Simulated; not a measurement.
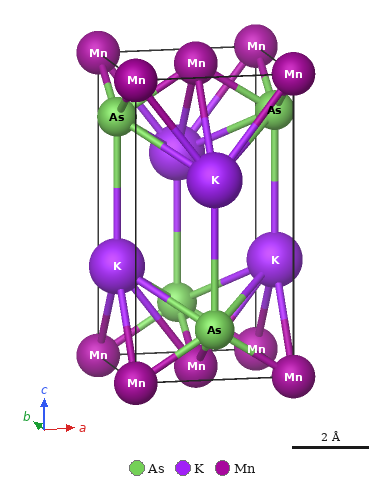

Ball-and-stick representation of a periodic structure, projected slightly off an axis. Lines trace the edges of the conventional unit cell.

Q: Determine the stoichiometry.

A: KMnAs. The cell holds 2 K, 2 Mn, 2 As, counting shared atoms by their share.

Q: What kind of lattice is this?

A: Primitive tetragonal.

Q: What is the Hermann-Mauguin symbol of the space group?

A: P4/nmm (No. 129), with As on 2c, K on 2c and Mn on 2a.

The structure was taken from a structure listed in the Materials Project. It was relaxed at fixed volume with the program, DFT PBE, spin-orbit coupling, plane waves, PAW.

Run time: the PBE fixed-volume relaxation with spin-orbit coupling behind this took 2.3 min of wall time on 4 threads of Intel Xeon 6975P-C (Granite Rapids). Shared host; development build.
